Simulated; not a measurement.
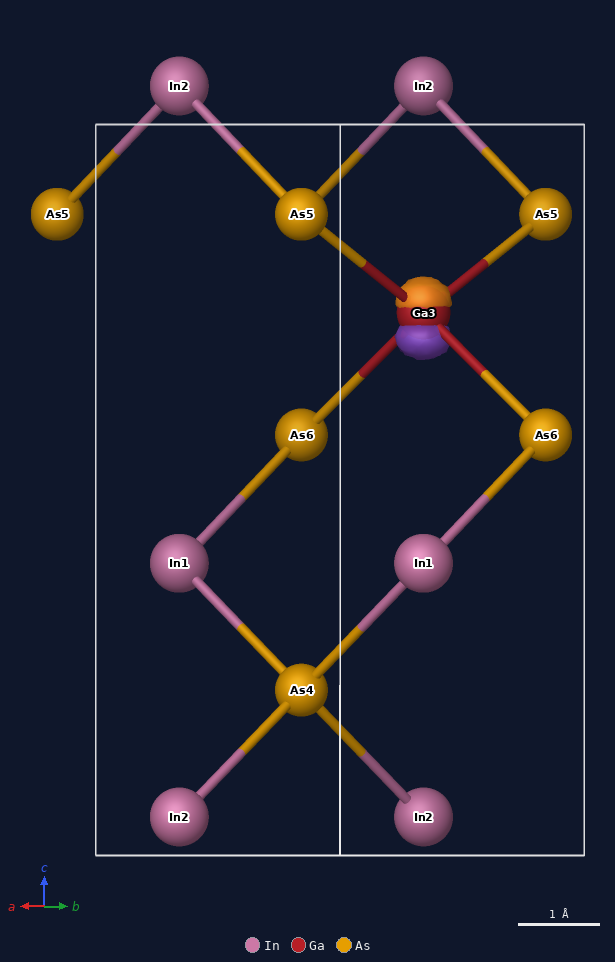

In2GaAs3: one atom of the 6-atom cell (and its periodic copies) was moved a little. Density after less density before, orange at +5 and purple at −5 e/Å³, seen along [110]; cell a = 4.28 Å, b = 4.28 Å, c = 9.55 Å, α = 102.95°, β = 102.95°, γ = 90.00°. The lobes lie largely inside the PAW sphere, where the density is a smoothed one.

Space group I-4m2. No gap opens at this level; semilocal functionals can close small gaps. The cell comes from a database of computed structures, not from a measurement.

All numbers below come from DFT PBE, scalar-relativistic, plane waves, PAW.

> Which atom moved, and which way?

Ga3 moved towards the orange lobe, upwards in the picture. In the run the shift was 0.15 Å along [1 1 2] in the axes of the cell drawn.

> How much does the computed force on the atom change?

The force on it changes by 1.35 eV/Å along the move, against it: a stiffness of about 9 eV/Å² for this sublattice shift.

Timing: of two timed runs behind this (inputs of 6 atoms), the shorter needed 37 s of wall time and the longer 42 s, on 2 threads of Intel Xeon 6975P-C (Granite Rapids). The hosts were shared with other jobs. The program was a development build.
